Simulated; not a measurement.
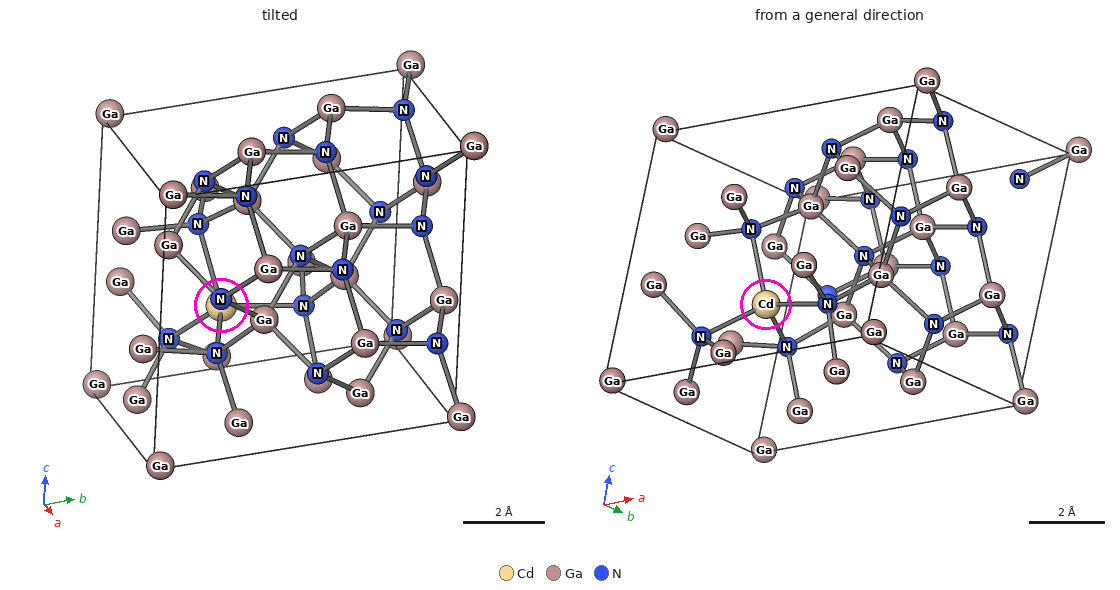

We look at a ball-and-stick model of the crystal slightly off an axis and from a general direction. Atoms at the boundary of the supercell (the box) are drawn once for each face, edge or corner they touch. The host is GaN, in a cell of 36 sites, and the cell carries a charge of -1. A ring marks the defect's site.

**Which defect is modelled here, and what are its neighbours?**

Cadmium on a gallium site (a substitutional impurity). It is bonded to four N in a tetrahedral arrangement at about 2.2 Å.

The atoms were relaxed in the host's cell with DFT PBEsol, scalar-relativistic, plane waves, PAW.

The PBEsol relaxation behind this (36 atoms in its input) took 21 s of wall time on 8 threads of Arm Neoverse V1, with a peak memory of 1.2 GiB. The machine was shared, and the program was a development build.
